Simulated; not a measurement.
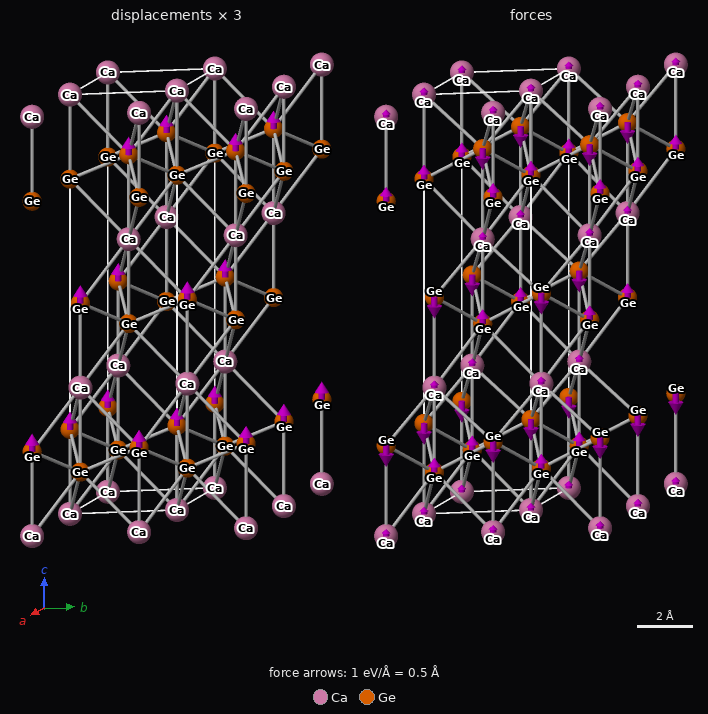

Left: a symmetric starting cell of CaGe$_{2}$, with purple arrows for the displacements applied to it. Right: the displaced structure with the computed forces. The picture is a ball-and-stick view of the conventional cell (3 times the calculation's cell), repeated 2 × 2 × 1 with one cell outlined, seen slightly off an axis. Lengths and directions refer to the drawn axes.

Level of theory: DFT PBEsol, scalar-relativistic, plane waves, PAW. (plane-wave cutoff 420 eV; k-point mesh 12 × 12 × 12; occupations gaussian; smearing width 0.1 eV; no spin polarisation)

### How do the forces relate to the distortion?

A single atom, Ge, is moved by 0.22 Å along +c. No relaxation follows. The starting cell wasn't computed here and needn't be at equilibrium, so the pressure needn't be due to the change alone. The pressure is −2.0 GPa (not all of it need come from the change, since the unchanged cell can be under pressure at this level too). The principal stresses (compression positive) are −4.1 GPa along c and −1.0 GPa across it. The largest force is 1.6 eV/Å, on a Ge atom. The forces mostly point back along the displacements (cosine −0.80). Among the bonded contacts that change: Ca–Ge 3.172 → 3.172 to 3.397 Å, Ca–Ge 3.095 → 2.948 to 3.095 Å, Ge–Ge 2.543 → 2.648 Å. The space group (tolerance 0.01 Å) goes from R-3m (No. 166) to R3m (No. 160).

The PBEsol single point behind this (3 atoms in its input) took 56 s (wall time) on one thread (processor not recorded). Command: `dft run input.yaml --threads 1 --pin off --max-ram 1331MiB --backend cpu --events-out ev --progress --plain --runs-dir out`. The program was a development build.
